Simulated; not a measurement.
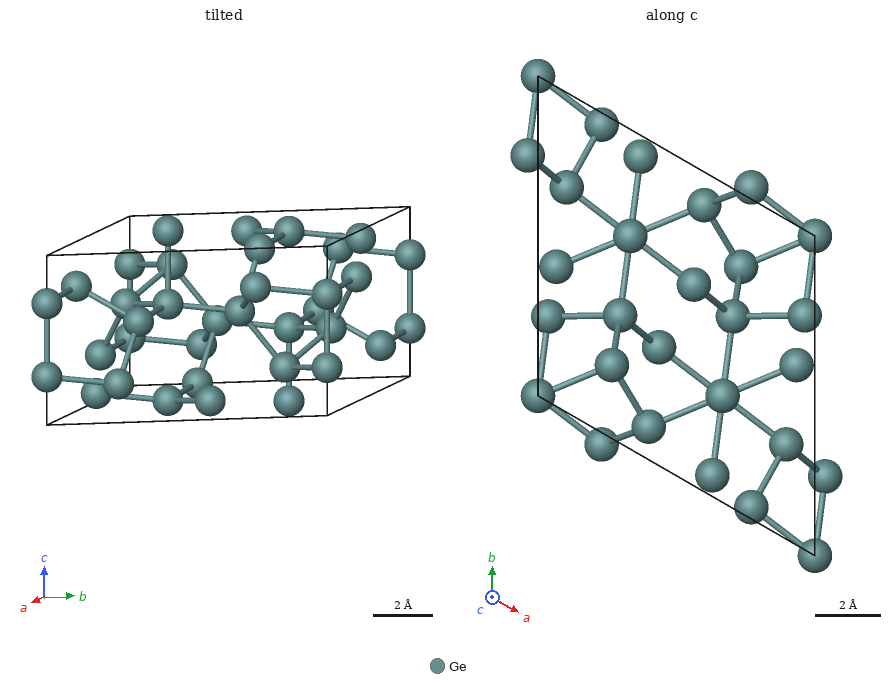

We look at a ball-and-stick model of the crystal slightly off an axis and along the c axis. The wireframe shows the conventional unit cell. Cell: a = 9.846 Å, b = 9.846 Å, c = 5.859 Å, α = 90.00°, β = 90.00°, γ = 120.00°.

What can be read from this drawing?

The element is germanium. Its lattice is rhombohedral (trigonal R), its space group R-3 (No. 148). The cell holds 24 atoms. About every Ge there are four Ge at about 2.5 Å. The bonds build a three-dimensional framework.

The structure was taken from a structure listed in the Materials Project. Earlier steps of the study, as a rule a relaxation of our own, may have changed the cell and positions, so they can lie some per cent off the listed ones. The program was used for an electronic-structure calculation on it.

Run time: a run of the PBEsol single point behind this (8 atoms in its input) took 82 s on 2 threads of Intel Xeon Platinum 8488C (Sapphire Rapids), with a peak memory of 2.1 GiB. The host was shared, and the program was a development build.
